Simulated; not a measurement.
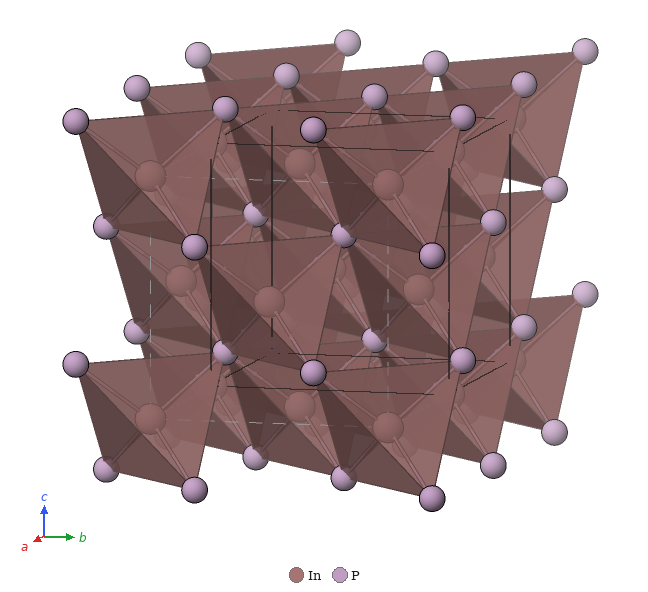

Structure drawing (polyhedral), viewed slightly off an axis. The drawing covers 2×1×1 cells, and the solid lines enclose one conventional unit cell. A few atoms beyond the faces are included. Cell: a = 5.900 Å, b = 5.900 Å, c = 5.900 Å, α = 90.00°, β = 90.00°, γ = 90.00°.

Describe the crystal.

Its composition is InP. The structure has F-43m (No. 216) symmetry and a face-centred cubic lattice. Type of structure: zinc blende (sphalerite type). Cell content 4 In, 4 P; Z = 4. The polyhedra are InP4 tetrahedra; they share corners. Each In atom has four P in a tetrahedral arrangement at about 2.6 Å around it. P is coordinated by four In in a tetrahedral arrangement at about 2.6 Å. The bonds build a three-dimensional framework.

The structure comes from a structure based on an entry of the Crystallography Open Database. The cell was then strained or its atoms displaced on purpose. An electronic-structure calculation with the program was run on it.

Cost: a run of the PBE single point behind this (2 atoms in its input) took 3.7 s of wall time on one thread of Arm Neoverse V1, with a peak memory of 0.33 GiB. The host was shared, and the program was a development build.
